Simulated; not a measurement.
Here is a crystal structure:

```
Ca Ga Si
1.0
     4.43689    0.00000    0.00000
    -2.21844    3.84246    0.00000
     0.00000    0.00000    4.76153
Ca Ga Si
1 1 1
Direct
  0.66667 0.33333 0.50000
  0.00000 0.00000 0.00000
  0.33333 0.66667 0.00000
```

Question: Give a crystallographic description of this input.

Answer: It has the composition CaGaSi. It belongs to space group P-6m2 (No. 187) and has a primitive hexagonal lattice. Content of the cell: 1 Ca, 1 Ga, 1 Si (Z = 1). The coordination shell of Ca holds six Ga and six Si (3.50 Å to Ga, 3.50 Å to Si). The neighbours of Ga are six Ca and three Si (3.50 Å to Ca, 2.56 Å to Si). Each Si atom is coordinated by six Ca and three Ga (3.50 Å to Ca, 2.56 Å to Ga). With all bonds counted the structure is a three-dimensional framework. Leaving out the bonds to Ca, what remains is GaSi layers parallel to (001).

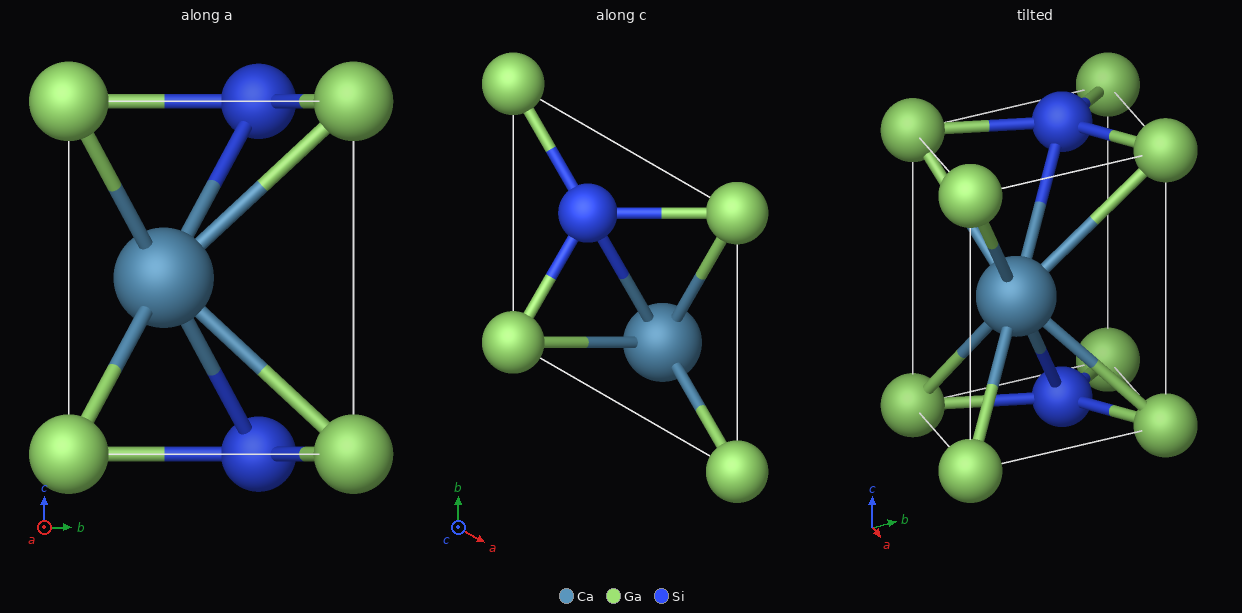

View along the a axis, along the c axis and slightly off an axis, drawn as a ball-and-stick model. The conventional unit cell is outlined; an atom on or near a face, edge or corner is repeated at each equivalent position.

The structure was taken from a structure listed in the Materials Project. Earlier steps of the study may have refined or changed the cell and positions. It was run through an electronic-structure code as a DFT input.

At this level of theory the cell isn't at rest (stretched, at -7 GPa), so its distances can differ from those at equilibrium, the more so the softer the solid.

The PBE single point behind this (3 atoms in its input) took 7.5 s on one thread (processor not recorded). Command: `dft run input.yaml --threads 1 --pin off --max-ram 1331MiB --backend cpu --events-out ev --progress --plain --runs-dir out`. The program was a development build.
